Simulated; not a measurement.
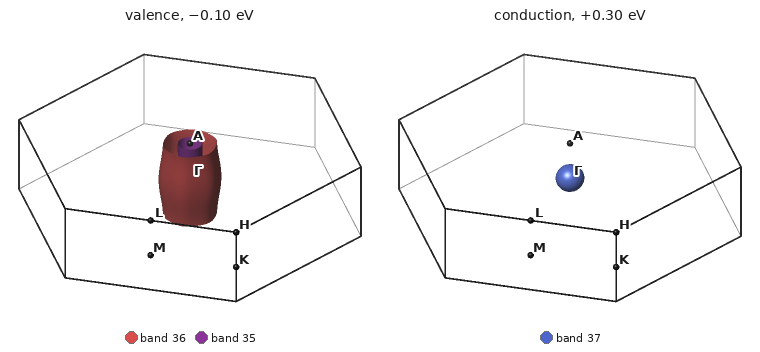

InGa3N4 (P3m1): constant-energy surfaces at both band edges (energies from each edge).

Theory: DFT PBE, scalar-relativistic, plane waves, PAW; levels and slopes on a dense k mesh at the converged density. No spin polarisation. The levels come from a k mesh of 30×30×8 points. The geometry was not relaxed. The cell comes from a database of computed structures, not from a measurement.

Masses come from a second pass at points close to the extrema; at the energies drawn a band may no longer be parabolic.

**Is the gap direct or indirect, and how large does the calculation make it?**

The gap is direct, 0.59 eV at this level of theory, which underestimates gaps and can reorder valleys that lie close.

**Give the valleys and their effective masses.**

Valence band (extrema up to 0.10 eV from the edge): one maximum at Γ, two bands meeting there, with masses of 0.12 and 1.96 mₑ along x, 0.12 and 1.96 mₑ along y and 7.31 mₑ along z. Band 36 forms the valence edge; band 35 meets it there. The surfaces also take in A, where this band lies 0.02 eV below its edge, so they needn't be separate pockets.
Conduction band (extrema up to 0.30 eV from the edge): one minimum at Γ, mass 0.096 mₑ in all directions. Band 37 forms the conduction edge.

Where one band's surface lies inside another's, the outer one hides all or part of it.

Spin-orbit coupling, left out here, can change the gap, its kind, the place of the band edges and the masses, since the compound holds In.

Cost: the run behind this (8 atoms in its input) took 1.8 min of wall time on 2 threads of Intel Xeon Platinum 8488C (Sapphire Rapids), with a peak memory of 1.5 GiB. Command: `dft run input.yaml --threads 2 --pin off --max-ram 5120MiB --backend cpu --events-out ev --progress --plain --runs-dir out`. The host was shared, and the program was a development build.
